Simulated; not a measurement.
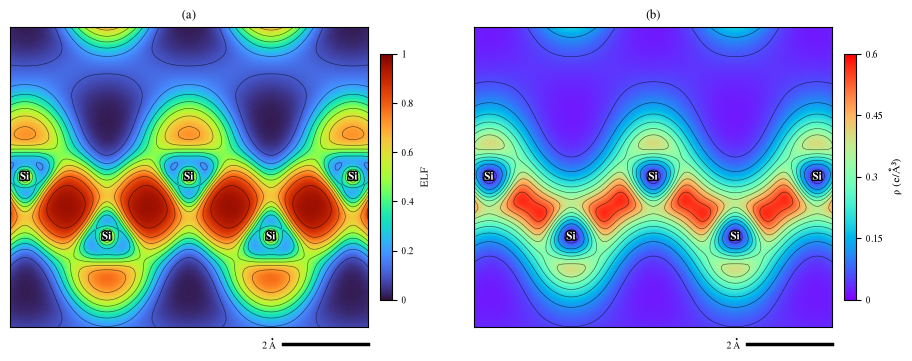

*Si. (a) ELF; (b) valence charge density (pseudo) on the (100) plane of the conventional cell.*

Space group C2/m; a cell that goes back to a database of computed crystals (as listed there, or changed since), not necessarily the ambient phase; started from the database structure prototype, which need not be the ambient phase.

Computed with DFT, r2SCAN, plane waves, PAW.

In a PAW calculation such maps are meaningful between the atoms, not at the nuclei.

```
CELL_PARAMETERS angstrom
13.83934 0.00000 -0.00001
0.00000 3.85065 0.00000
-0.74746 0.00000 6.29112
ATOMIC_POSITIONS crystal
Si 0.05562 0.00000 0.87408
Si 0.55562 0.50000 0.87408
Si 0.44438 0.50000 0.12592
Si 0.94438 0.00000 0.12592
Si 0.05900 0.50000 0.65354
Si 0.55900 0.00000 0.65354
Si 0.44100 0.00000 0.34646
Si 0.94100 0.50000 0.34646
Si 0.21283 0.00000 0.05731
Si 0.71283 0.50000 0.05731
Si 0.28717 0.50000 0.94269
Si 0.78717 0.00000 0.94269
Si 0.22709 0.50000 0.58547
Si 0.72709 0.00000 0.58547
Si 0.27291 0.00000 0.41453
Si 0.77291 0.50000 0.41453
```

Describe what can be read from this map.

Atoms in the plane: Si.
Si–Si (2.38 Å): ρ at the midpoint is about 0.56 e/Å³; the ELF peaks at about 0.95 between the atoms; localised, covalent bonding.
Between the atoms the lowest density in this plane is 0.02 e/Å³.

Time and hardware: the r2SCAN relaxation behind this (8 atoms in its input) took 66 s (wall time) on 4 threads of AMD EPYC (Zen 3), with a peak memory of 1.2 GiB. Launch command: `dft run input.yaml --threads 4 --pin off --max-ram 5529MiB --backend cpu --events-out ev --progress --plain --runs-dir out`. The host was shared, so the time is rough. The program was a development build.
